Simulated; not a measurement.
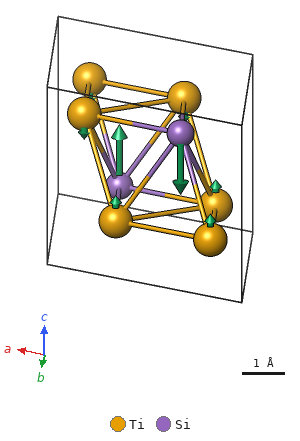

Lattice vibrations of crystalline Ti$_{3}$Si, space group P6₃/mmc (No. 194), at the zone centre. The optical levels lie at 84 (×2), 139 (×2), 147, 194 (×2), 205, 249 (×2), 263 (×2), 276, 281, 288, 296 (×3), 318, 320 (×2) cm⁻¹. One mode is drawn. The green arrows are the displacements of the atoms (eigenvector over the root of the mass), of arbitrary overall length and sign. A ball-and-stick model of the cell of the calculation, seen from a free direction.

Computed with DFT PBEsol, scalar-relativistic, plane waves, PAW. (plane-wave cutoff 420 eV; k-point mesh 6 × 6 × 8; occupations fermi dirac; smearing width 0.15 eV; no spin polarisation)

The frequencies depend somewhat on the k-mesh and the smearing.

Question: Which of these frequencies is the drawn mode's?

Answer: The level at 318 cm⁻¹. This is the B₁g mode, optical level 12 of 13, counted from below (close levels taken together), silent by symmetry (neither infrared- nor Raman-active). All motion is along c; atoms of one kind move against one another, with no net shift of any sublattice; it stretches short Si–Ti bonds (2.74 Å); the kinetic energy is shared as Si 75 %, Ti 25 %.

Timing: the PBEsol phonon run behind this took 4.1 min (wall time) on 2 threads of Arm Neoverse V1, with a peak memory of 2.3 GiB. The command was `dft run input.yaml --threads 2 --pin off --max-ram 7168MiB --backend cpu --events-out ev --progress --plain --runs-dir out`. The host was shared, so the time is rough. The program was a development build.
